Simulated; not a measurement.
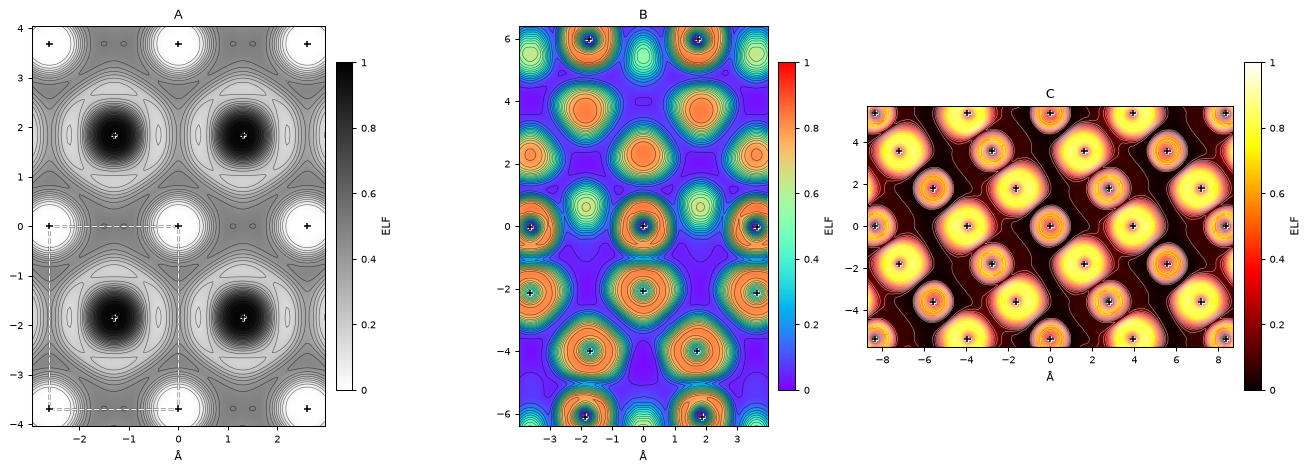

The electron localisation function of 3 systems, each on a plane through atoms (crosses mark nuclei in the plane).

Level of theory: DFT PBE, scalar-relativistic, plane waves, PAW.

System 1: BeCo, the (101) plane of the conventional cell. Space group Pm-3m; computed pressure about −3 GPa in this cell; computed without spin polarisation.

```cif
data_structure
_symmetry_space_group_name_H-M 'P 1'
_symmetry_Int_Tables_number 1
_cell_length_a 2.6060
_cell_length_b 2.6060
_cell_length_c 2.6060
_cell_angle_alpha 90.000
_cell_angle_beta 90.000
_cell_angle_gamma 90.000
_cell_volume 17.70
loop_
_atom_site_label
_atom_site_type_symbol
_atom_site_fract_x
_atom_site_fract_y
_atom_site_fract_z
_atom_site_occupancy
Be1 Be 0.00000 0.00000 0.00000 1
Co1 Co 0.50000 0.50000 0.50000 1
```

System 2: NaTiO2, the (110) plane of the conventional cell. Space group R-3m; a cell that goes back to a database of computed crystals (as listed there, or changed since), not necessarily the ambient phase; not relaxed (largest force 0.6 eV/Å); computed pressure about −11 GPa in this cell; computed without spin polarisation.

```xyz
12
Lattice="3.1104 0.0000 0.0000 -1.5552 2.6937 0.0000 0.0000 0.0000 16.7200" Properties=species:S:1:pos:R:3 pbc="T T T"
Na    0.0000    0.0000    0.0000
Na    1.5552    0.8979    5.5733
Na    0.0000    1.7958   11.1467
Ti    0.0000    1.7958    2.7867
Ti    0.0000    0.0000    8.3600
Ti    1.5552    0.8979   13.9333
O     1.5552    0.8979    1.6242
O     0.0000    1.7958    7.1975
O     0.0000    0.0000   12.7707
O     0.0000    0.0000    3.9493
O     1.5552    0.8979    9.5225
O     0.0000    1.7958   15.0958
```

System 3: LiZr8O16 (cell with a defect), the (101) plane of the calculation cell. The program warned that a starting moment wasn't kept; spin-polarised, but the moments vanished.

```
Zr O Li
1.0
     0.00000   -7.24200    0.00000
    -7.24200    0.00000    0.00000
     3.62100    3.62100   -5.28244
Zr O Li
8 16 1
Cartesian
  -3.6229 0.0001 -0.0005
  -0.0020 0.0000 -5.2327
  -0.0019 0.0001 -0.0593
  3.6189 0.0001 -5.2802
  1.7489 1.7513 -2.6429
  1.7489 -1.7511 -2.6429
  -1.7530 1.7513 -2.6429
  -1.7530 -1.7512 -2.6429
  -3.6230 1.9012 -3.6170
  -3.6230 -1.9011 -3.6170
  -0.0020 1.8436 -3.7227
  -0.0020 -1.8435 -3.7227
  -0.0017 -5.3853 -1.0619
  -0.0017 -1.8565 -1.0619
  -3.6226 -5.4165 -1.0114
  -3.6226 -1.8253 -1.0114
  -5.3359 -3.6210 -1.6705
  -5.4021 0.0001 -1.5629
  -1.9095 -3.6209 -1.6705
  -1.8431 0.0000 -1.5630
  1.8513 0.0000 -4.2244
  1.8264 -3.6210 -4.2744
  -1.8553 0.0001 -4.2246
  -1.8302 -3.6209 -4.2743
  -3.6230 -3.6209 -2.6493
```

Question: Which map belongs to which system?

Answer: Panel A is system 1, BeCo: the plane holds Be and Co. Be–Co (2.26 Å): the ELF is about 0.30 at the midpoint: no shared electron pair shows on this line. Panel B is system 3, LiZr8O16: the plane holds Zr and O. Zr–O (2.09 Å): the ELF peaks at about 0.85 in the valence shell of O, 0.6 Å from its nucleus, and drops to about 0.25 between the two atoms; no shared electron pair shows on this line. Panel C is system 2, NaTiO2: the plane holds Na, Ti and O. Ti–O (2.14 Å): the ELF peaks at about 0.80 in the valence shell of O, 0.6 Å from its nucleus, and is about 0.15 at the midpoint; no shared electron pair shows on this line.

Wall time of the runs: PBE single point (2 runs, 2 to 4 atoms), 2.8 to 27 s each on one thread; PBE relaxation (25 atoms), 1.8 min on 4 threads. They ran on Arm Neoverse V2. Launch command of the longest: `dft run input.yaml --threads 4 --pin off --max-ram 8192MiB --backend cpu --events-out ev --progress --plain --runs-dir out`. Each time covers all that its run computed. The hosts were shared with other jobs. The program was a development build.
